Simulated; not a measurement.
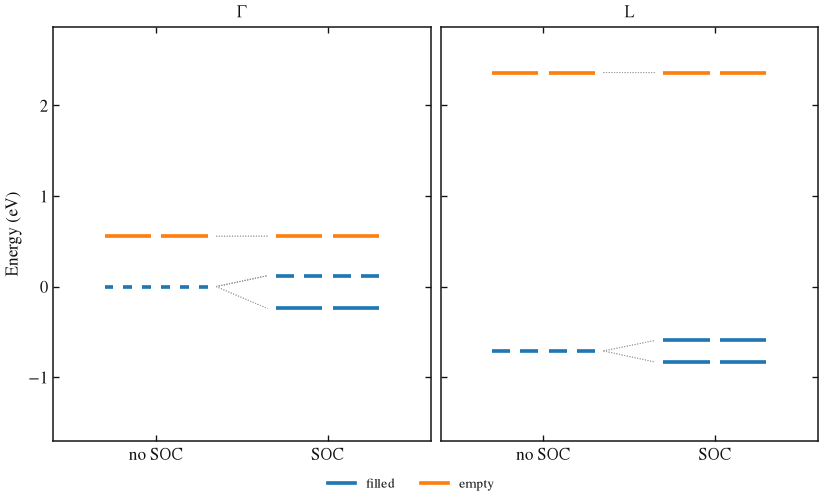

Levels at Γ and L, each bar one state with spin counted. Zero is the valence top without spin-orbit coupling, and the two sets are aligned on the mean of the six top valence states at Γ.

System: zincblende CdSe, space group F-43m (No. 216), 2 atoms in the primitive cell, relaxed with r2SCAN; cubic a = 6.136 Å. Run without spin-orbit coupling: PBE, built-in PAW set, 8×8×8 k mesh, 420 eV cutoff, Fermi-Dirac smearing of 0.02 eV. Run with it: PBE, built-in PAW set, 8×8×8 k mesh, 420 eV cutoff, Fermi-Dirac smearing of 0.02 eV. Neither carries moments.

How does spin-orbit coupling split the valence top at Γ?

The threefold valence top at Γ (six states with spin) splits into a fourfold level on top and a twofold one 0.36 eV below it, the split-off level.

What happens to the direct gaps?

The vertical gap goes from 0.56 to 0.44 eV at Γ and from 3.08 to 2.96 eV at L. A third of the splitting is 0.12 eV, which accounts for the change at Γ: the fourfold level rises by about that much.

And the smallest gap over all k points computed?

It narrows from 0.56 eV (valence top at Γ, conduction bottom at Γ) to 0.44 eV.

LDA, GGA and most meta-GGA functionals understate gaps. The usual form of CdSe is wurtzite, though both occur.

Time and hardware: of two timed runs behind this (inputs of 2 atoms), the shorter needed 1.3 s of wall time and the longer 30 s, on 2 to 4 threads of AMD EPYC 7R13 (Zen 3) or Arm Neoverse V1, plus one NVIDIA H100 GPU for one of the runs. For example: PBE single point, 1.3 s on 4 threads. The hosts were shared, and the program was a development build.
